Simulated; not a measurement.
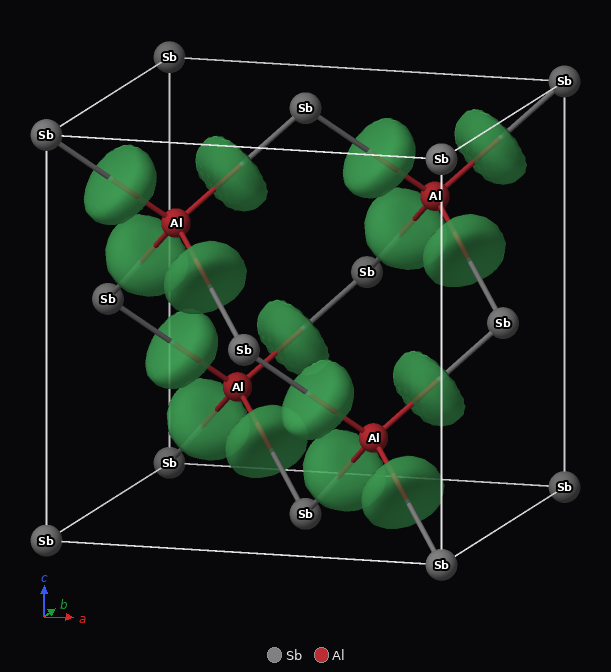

Figure 1: AlSb. Isosurface of the ELF at 0.8 (green), seen slightly off an axis. Core shells and regions of very low density are left out. Sticks mark near contacts.

Space group F-43m.

The calculation used an electronic-structure code Kohn-Sham DFT of a periodic cell, r2SCAN with D4, built-in PAW.

In a PAW calculation such maps are meaningful between the atoms, not at the nuclei.

Q: Where are the electrons localised?

A: The surface consists of 16 regions between bonded Al–Sb atoms (shared pairs), counted in one cell of 8 atoms. Any copies at cell faces, edges or corners count once. Profiles from the grid: Al–Sb (2.67 Å): the ELF peaks at about 0.95 between the atoms: localised, covalent bonding.

Run time: the r2SCAN+D4 cell relaxation behind this (2 atoms in its input) needed 12 s of wall time on 2 threads of Arm Neoverse V1, with a peak memory of 0.48 GiB. The host was shared with other jobs. The program was a development build.
